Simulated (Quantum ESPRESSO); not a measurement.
# Run report: CeH$_{2}$, single-point calculation (part 2 of 2)

The same run, continued: CeH$_{2}$ (Fm-3m, 3 atoms in the cell); Kohn-Sham DFT of a periodic cell, PBE, SSSP 1.3 efficiency PBE, spin-polarised (Quantum ESPRESSO 7.5); cutoff 816.34 eV, 8×8×8 k-mesh, fermi-dirac of 0.05 eV, collinear spins. The structure derives from an entry of the Crystallography Open Database. The volume is scaled by 1.06.

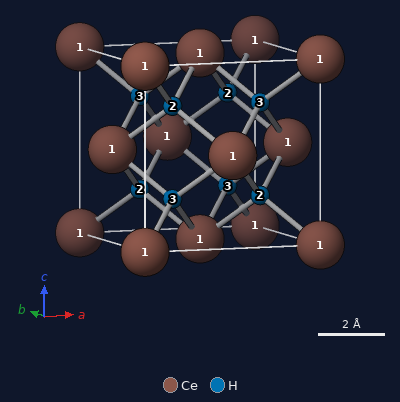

**Figure 1.** The input geometry (ball-and-stick view of the cell 4 times as large as that of the calculation, set on its symmetry axes, seen slightly off an axis; atoms are numbered from 1 in the order of the input).

Output, continued:
```
   -26.0614  -9.2127  -8.7086  -8.6609   3.9836   5.7783   8.8247   8.9055
     8.9221   9.0829   9.2762   9.2768   9.4018   9.6285  10.2172  13.1405

          k =-0.1768-0.3536 0.3536 (  2445 PWs)   bands (ev):

   -26.0646  -9.1811  -8.7216  -8.6402   3.9956   5.6705   8.8501   8.9110
     8.9229   9.0799   9.2586   9.2723   9.4060   9.7023  10.2408  12.5571

          k =-0.0884-0.2652 0.2652 (  2463 PWs)   bands (ev):

   -26.0835  -9.0085  -8.6929  -8.6046   3.8233   5.3713   8.8915   8.9535
     8.9542   9.0783   9.1863   9.2181   9.4261   9.9913  10.5004  11.5345

          k = 0.0000-0.1768 0.1768 (  2459 PWs)   bands (ev):

   -26.1068  -8.7949  -8.6292  -8.5748   3.1824   5.7020   8.9911   9.0138
     9.0197   9.0881   9.1313   9.1719   9.4821  10.1655  10.3479  11.3653

          k = 0.3536 0.0000 0.0000 (  2477 PWs)   bands (ev):

   -26.0868  -8.9240  -8.6697  -8.6697   3.9053   5.0979   8.7140   8.9821
     8.9821   9.0402   9.1757   9.1757   9.3876  10.1105  11.0767  11.0767

          k = 0.4419 0.0884-0.0884 (  2450 PWs)   bands (ev):

   -26.0681  -9.0669  -8.7314  -8.7048   4.5040   4.8695   8.3989   8.9469
     8.9528   9.0082   9.2151   9.2198   9.3661   9.6866  11.3456  11.9579

          k =-0.1768-0.5303 0.5303 (  2454 PWs)   bands (ev):

   -26.0537  -9.1450  -8.8296  -8.7109   4.4773   5.3561   8.2814   8.8999
     8.9322   8.9931   9.2644   9.2660   9.3566   9.4722  11.1630  13.3704

          k =-0.0884-0.4419 0.4419 (  2447 PWs)   bands (ev):

   -26.0523  -9.1165  -8.9058  -8.6845   4.5159   5.3954   8.5132   8.8551
     8.9257   8.9916   9.2888   9.2996   9.3649   9.4120  11.0021  12.5610

          k = 0.0000-0.3536 0.3536 (  2437 PWs)   bands (ev):

   -26.0647  -9.0613  -8.8494  -8.6405   4.4372   5.1341   8.7136   8.9037
     8.9340   9.0133   9.2429   9.2698   9.3846   9.6291  10.9809  11.5558

          k = 0.5303-0.0000 0.0000 (  2450 PWs)   bands (ev):

   -26.0557  -9.1548  -8.7482  -8.7482   4.4534   5.1992   7.8815   8.9459
     8.9459   8.9706   9.2351   9.2351   9.3460   9.5661  12.4080  12.4080

          k =-0.0884-0.6187 0.6187 (  2448 PWs)   bands (ev):

   -26.0460  -9.1948  -8.8183  -8.7601   4.3915   5.6516   7.6070   8.9224
     8.9385   8.9526   9.2589   9.2601   9.3381   9.4670  12.4682  13.4528

          k = 0.0000-0.5303 0.5303 (  2440 PWs)   bands (ev):

   -26.0446  -9.1205  -8.9461  -8.7340   4.5806   5.5402   7.9367   8.8718
     8.9341   8.9536   9.2811   9.2925   9.3347   9.3868  11.9149  12.9060

          k =-0.7071 0.0000 0.0000 (  2450 PWs)   bands (ev):

   -26.0428  -9.2445  -8.7803  -8.7803   4.2271   5.9895   7.2573   8.9367
     8.9367   8.9449   9.2590   9.2590   9.3350   9.4835  13.3967  13.5446

          k = 0.3536 0.1768 0.0000 (  2460 PWs)   bands (ev):

   -26.0803  -8.9871  -8.7232  -8.6384   4.0584   5.1199   8.7454   8.9567
     8.9617   9.0425   9.1913   9.2095   9.3969   9.9047  11.1181  11.1362

          k =-0.2652-0.4419 0.6187 (  2449 PWs)   bands (ev):

   -26.0615  -9.1093  -8.8062  -8.6741   4.4182   5.2198   8.5840   8.9067
     8.9343   9.0141   9.2485   9.2638   9.3751   9.5738  10.8786  12.1627

          k =-0.1768-0.3536 0.5303 (  2448 PWs)   bands (ev):

   -26.0536  -9.1596  -8.8355  -8.6927   4.3783   5.5125   8.5834   8.8598
     8.9253   9.0053   9.2879   9.2953   9.3679   9.4492  10.7289  12.8538

          k =-0.1768-0.5303 0.7071 (  2435 PWs)   bands (ev):

   -26.0538  -9.1307  -8.8151  -8.7374   4.6449   5.1253   8.0643   8.9182
     8.9410   8.9714   9.2500   9.2550   9.3488   9.4983  11.7811  12.4158

          k =-0.0884-0.4419 0.6187 (  2447 PWs)   bands (ev):

   -26.0459  -9.1067  -8.9288  -8.7512   4.7222   5.3371   8.1081   8.8505
     8.9336   8.9531   9.2870   9.2969   9.3399   9.3865  11.4116  12.9993

          k = 0.0000-0.3536 0.5303 (  2462 PWs)   bands (ev):

   -26.0491  -9.0583  -8.9713  -8.7198   4.8656   5.1007   8.3739   8.8300
     8.9319   8.9635   9.2941   9.2995   9.3526   9.3899  11.2013  12.5196

          k =-0.7071 0.1768-0.0000 (  2444 PWs)   bands (ev):

   -26.0428  -9.1805  -8.8526  -8.7847   4.4700   5.7142   7.6107   8.9000
     8.9369   8.9398   9.2735   9.2746   9.3345   9.4214  12.2039  13.5500

          k =-0.7071 0.3536 0.0000 (  2468 PWs)   bands (ev):

   -26.0427  -9.0206  -9.0206  -8.7891   5.0755   5.0755   8.1452   8.7801
     8.9360   8.9360   9.3180   9.3269   9.3269   9.3340  11.1464  13.5555

 ------ SPIN DOWN ----------

          k = 0.0000 0.0000 0.0000 (  2445 PWs)   bands (ev):

   -25.6677  -8.1798  -8.1798  -8.1798   2.5721   6.5670   9.5957   9.5957
     9.5957   9.9995   9.9995   9.9995  10.0101  10.0101  10.0101  10.8999

          k = 0.0884 0.0884-0.0884 (  2475 PWs)   bands (ev):

   -25.6578  -8.2947  -8.1926  -8.1926   2.8686   6.1757   9.5591   9.6062
     9.6063   9.8219   9.8219   9.8939  10.0114  10.3219  10.3219  11.7827

          k = 0.1768 0.1768-0.1768 (  2463 PWs)   bands (ev):

   -25.6337  -8.5576  -8.2232  -8.2232   3.5128   5.6621   9.4854   9.6417
     9.6417   9.7496   9.7496   9.8342  10.0145  10.4901  10.4901  12.2761

          k = 0.2652 0.2652-0.2652 (  2458 PWs)   bands (ev):

   -25.6094  -8.8030  -8.2535  -8.2535   3.8244   5.8117   9.4558   9.6835
     9.6835   9.7650   9.7650   9.8136  10.0176  10.2711  10.2711  13.0268

          k =-0.3536-0.3536 0.3536 (  2452 PWs)   bands (ev):

   -25.5993  -8.9003  -8.2659  -8.2659   3.8130   6.1040   9.4775   9.6879
     9.6879   9.8103   9.8474   9.8474  10.0189  10.0820  10.0820  13.5419

          k = 0.1768 0.0000 0.0000 (  2469 PWs)   bands (ev):

   -25.6545  -8.2978  -8.2142  -8.2142   2.9774   6.0370   9.5209   9.6166
     9.6166   9.8247   9.8247   9.8323   9.9621  10.4765  10.4765  11.6518

          k = 0.2652 0.0884-0.0884 (  2465 PWs)   bands (ev):

   -25.6351  -8.4920  -8.2510  -8.2450   3.5576   5.5390   9.3974   9.6467
     9.6496   9.7511   9.7712   9.8103   9.9410  10.6185  10.7707  11.4763

          k = 0.3536 0.1768-0.1768 (  2445 PWs)   bands (ev):

   -25.6109  -8.7246  -8.2929  -8.2811   4.0450   5.4620   9.2624   9.6787
     9.6987   9.7380   9.7476   9.7971   9.9204  10.2532  10.7233  12.3522

          k =-0.2652-0.4419 0.4419 (  2451 PWs)   bands (ev):

   -25.5960  -8.8571  -8.3373  -8.2874   4.0565   5.8538   9.2614   9.6670
     9.7006   9.7750   9.8184   9.8303   9.8639  10.0056  10.5526  13.3994

          k =-0.1768-0.3536 0.3536 (  2445 PWs)   bands (ev):

   -25.5994  -8.8246  -8.3505  -8.2663   4.0728   5.7443   9.2989   9.6831
     9.6893   9.7706   9.7796   9.8002   9.9105  10.0674  10.5776  12.8372

          k =-0.0884-0.2652 0.2652 (  2463 PWs)   bands (ev):

   -25.6190  -8.6470  -8.3208  -8.2298   3.9308   5.4287   9.3593   9.6577
     9.6938   9.7244   9.7457   9.7965   9.9600  10.3266  10.8174  11.8380

          k = 0.0000-0.1768 0.1768 (  2459 PWs)   bands (ev):

   -25.6431  -8.4268  -8.2550  -8.1991   3.3081   5.7496   9.4816   9.6191
     9.6418   9.7557   9.7872   9.8289   9.9851  10.4678  10.6689  11.6753

          k = 0.3536 0.0000 0.0000 (  2477 PWs)   bands (ev):

   -25.6224  -8.5614  -8.2962  -8.2962   4.0294   5.1467   9.1297   9.6754
     9.6754   9.7494   9.7749   9.7749   9.8673  10.5078  11.3639  11.3639

          k = 0.4419 0.0884-0.0884 (  2450 PWs)   bands (ev):

   -25.6030  -8.7087  -8.3600  -8.3322   4.6005   4.9367   8.7576   9.6993
     9.7153   9.7300   9.7546   9.7750   9.8395  10.1500  11.6376  12.2301

          k =-0.1768-0.5303 0.5303 (  2454 PWs)   bands (ev):

   -25.5881  -8.7884  -8.4620  -8.3385   4.5442   5.4336   8.6333   9.6616
     9.7308   9.7328   9.7657   9.8070   9.8189   9.9631  11.4779  13.6417

          k =-0.0884-0.4419 0.4419 (  2447 PWs)   bands (ev):

   -25.5867  -8.7581  -8.5413  -8.3115   4.5874   5.4620   8.8817   9.6191
     9.7161   9.7372   9.7556   9.8377   9.8458   9.8999  11.3342  12.8286

          k = 0.0000-0.3536 0.3536 (  2437 PWs)   bands (ev):

   -25.5995  -8.7012  -8.4828  -8.2666   4.5313   5.1907   9.1254   9.6904
     9.6974   9.7154   9.7557   9.7622   9.9026  10.0604  11.3198  11.8311

          k = 0.5303-0.0000 0.0000 (  2450 PWs)   bands (ev):

   -25.5902  -8.8001  -8.3765  -8.3765   4.5045   5.3090   8.1988   9.7203
     9.7271   9.7271   9.7745   9.7745   9.7926  10.0652  12.6706  12.6707

          k =-0.0884-0.6187 0.6187 (  2448 PWs)   bands (ev):

   -25.5801  -8.8413  -8.4490  -8.3888   4.4452   5.7375   7.9295   9.7067
     9.7171   9.7423   9.7613   9.7918   9.7925   9.9807  12.7644  13.7189

          k = 0.0000-0.5303 0.5303 (  2440 PWs)   bands (ev):

   -25.5787  -8.7642  -8.5813  -8.3621   4.6413   5.6093   8.2770   9.6363
     9.7171   9.7455   9.7489   9.8074   9.8279   9.9005  12.2430  13.1531

          k =-0.7071 0.0000 0.0000 (  2450 PWs)   bands (ev):

   -25.5768  -8.8929  -8.4094  -8.4094   4.2789   6.0658   7.5816   9.7122
     9.7374   9.7374   9.7658   9.7882   9.7882   9.9997  13.7039  13.7843

          k = 0.3536 0.1768 0.0000 (  2460 PWs)   bands (ev):

   -25.6157  -8.6256  -8.3519  -8.2644   4.1733   5.1711   9.1681   9.6722
     9.7000   9.7267   9.7530   9.7776   9.9017  10.3004  11.4235  11.4290

          k =-0.2652-0.4419 0.6187 (  2449 PWs)   bands (ev):

   -25.5962  -8.7510  -8.4380  -8.3009   4.4995   5.2887   8.9712   9.6706
     9.7178   9.7313   9.7583   9.7774   9.8714  10.0281  11.2039  12.4388

          k =-0.1768-0.3536 0.5303 (  2448 PWs)   bands (ev):

   -25.5880  -8.8025  -8.4687  -8.3200   4.4488   5.5821   8.9595   9.6208
     9.7113   9.7444   9.7803   9.8357   9.8448   9.9078  11.0676  13.1262

          k =-0.1768-0.5303 0.7071 (  2435 PWs)   bands (ev):

   -25.5882  -8.7745  -8.4464  -8.3656   4.6993   5.2202   8.4007   9.6905
     9.7158   9.7446   9.7528   9.7747   9.8218   9.9993  12.0953  12.6759

          k =-0.0884-0.4419 0.6187 (  2447 PWs)   bands (ev):

   -25.5800  -8.7493  -8.5645  -8.3798   4.7841   5.4080   8.4551   9.6000
     9.7157   9.7401   9.7539   9.8143   9.8294   9.8982  11.7573  13.2551

          k = 0.0000-0.3536 0.5303 (  2462 PWs)   bands (ev):

   -25.5833  -8.6982  -8.6091  -8.3477   4.9393   5.1626   8.7329   9.5805
     9.7183   9.7400   9.7406   9.8240   9.8426   9.8967  11.5543  12.7743

          k =-0.7071 0.1768-0.0000 (  2444 PWs)   bands (ev):

   -25.5767  -8.8264  -8.4849  -8.4138   4.5256   5.7865   7.9433   9.6727
     9.7117   9.7445   9.7562   9.7966   9.8057   9.9405  12.5342  13.7900

          k =-0.7071 0.3536 0.0000 (  2468 PWs)   bands (ev):

   -25.5767  -8.6602  -8.6602  -8.4183   5.1396   5.1396   8.4939   9.5057
     9.7111   9.7456   9.7456   9.8301   9.8499   9.8499  11.5300  13.7958

     the Fermi energy is     8.8858 ev

!    total energy              =    -484.48051856 Ry
     estimated scf accuracy    <          4.5E-10 Ry
     smearing contrib. (-TS)   =      -0.00631899 Ry
     internal energy E=F+TS    =    -484.47419957 Ry

     The total energy is F=E-TS. E is the sum of the following terms:
     one-electron contribution =     -11.18258297 Ry
     hartree contribution      =      12.63082818 Ry
     xc contribution           =     -15.10897473 Ry
     ewald contribution        =     -65.92504943 Ry
     one-center paw contrib.   =    -404.88842062 Ry

     total magnetization       =     1.11 Bohr mag/cell
     absolute magnetization    =     1.13 Bohr mag/cell

     convergence has been achieved in  17 iterations

     negative rho (up, down):  0.000E+00 2.092E-03

     Forces acting on atoms (cartesian axes, Ry/au):

     atom    1 type  1   force =     0.00000000    0.00000000   -0.00000000
     atom    2 type  2   force =    -0.00000000   -0.00000000    0.00000000
     atom    3 type  2   force =     0.00000000    0.00000000   -0.00000000

     Total force =     0.000000     Total SCF correction =     0.000000

     Computing stress (Cartesian axis) and pressure

     negative rho (up, down):  0.000E+00 2.092E-03
          total   stress  (Ry/bohr**3)                   (kbar)     P=      -56.57
  -0.00038457  -0.00000000  -0.00000000          -56.57       -0.00       -0.00
  -0.00000000  -0.00038457  -0.00000000           -0.00      -56.57       -0.00
  -0.00000000  -0.00000000  -0.00038457           -0.00       -0.00      -56.57

=------------------------------------------------------------------------------=
   JOB DONE.
=------------------------------------------------------------------------------=
```

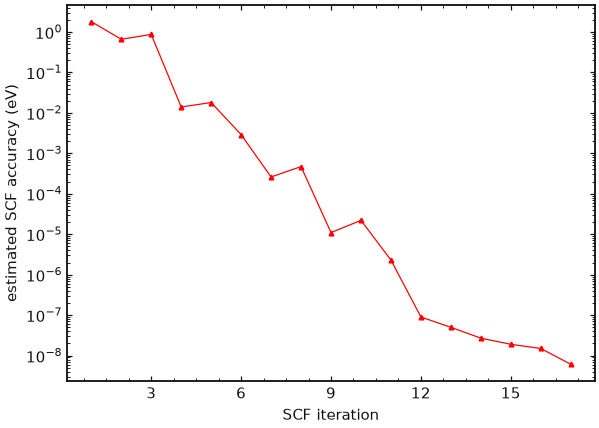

**Figure 2.** Convergence of the self-consistent field: estimated SCF accuracy against the iteration. The field takes 17 iterations in all.

This output came from the following input.

Input:
```
&CONTROL
  calculation = 'scf'
  prefix = 'pwscf'
  outdir = './tmp'
  pseudo_dir = './pseudo'
  tprnfor = .true.
  tstress = .true.
  disk_io = 'nowf'
/
&SYSTEM
  ibrav = 0
  nat = 3
  ntyp = 2
  ecutwfc = 60
  ecutrho = 480
  nbnd = 16
  occupations = 'smearing'
  smearing = 'fd'
  degauss = 0.00367493
  nspin = 2
  starting_magnetization(1) = 0.0833
  starting_magnetization(2) = 0
/
&ELECTRONS
  conv_thr = 6d-10
  electron_maxstep = 120
  mixing_beta = 0.3
/
ATOMIC_SPECIES
Ce   140.1160 Ce.paw.z_12.atompaw.wentzcovitch.v1.2.upf
H      1.0080 H.pbe-rrkjus_psl.1.0.0.UPF
CELL_PARAMETERS angstrom
   0.0000000000    2.8498178387    2.8498178387
   2.8498178387    0.0000000000    2.8498178387
   2.8498178387    2.8498178387    0.0000000000
ATOMIC_POSITIONS crystal
Ce     0.0000000000    0.0000000000    0.0000000000
H      0.7500000000    0.7500000000    0.7500000000
H      0.2500000000    0.2500000000    0.2500000000
K_POINTS automatic
8 8 8 0 0 0
```

Launch command:
```bash
OMP_NUM_THREADS=1 pw.x -in pw.in > pw.out
```

Results in brief:

| quantity | value |
| --- | --- |
| outcome | converged |
| space group (tolerance 0.01 Å) | Fm-3m (225) |
| electrons treated | 14 |
| free energy | −6591.6933 eV |
| Fermi energy | 8.886 eV |
| gap on the k-point mesh | none (metallic) |
| net moment of the cell | 1.11 μB |
| integrated absolute moment | 1.13 μB |
| pressure | −5.66 GPa |
| largest force (length of the vector) | under 0.001 eV/Å |
| hardware | 1 thread of Arm Neoverse V1, 24 GiB of memory available, shared host |
| wall time | 2.3 min |
| peak memory | 0.6 GiB |

Notes on the run: negative rho. The cell is under a tension of 5.7 GPa at this level, so it is not at its volume of zero pressure.
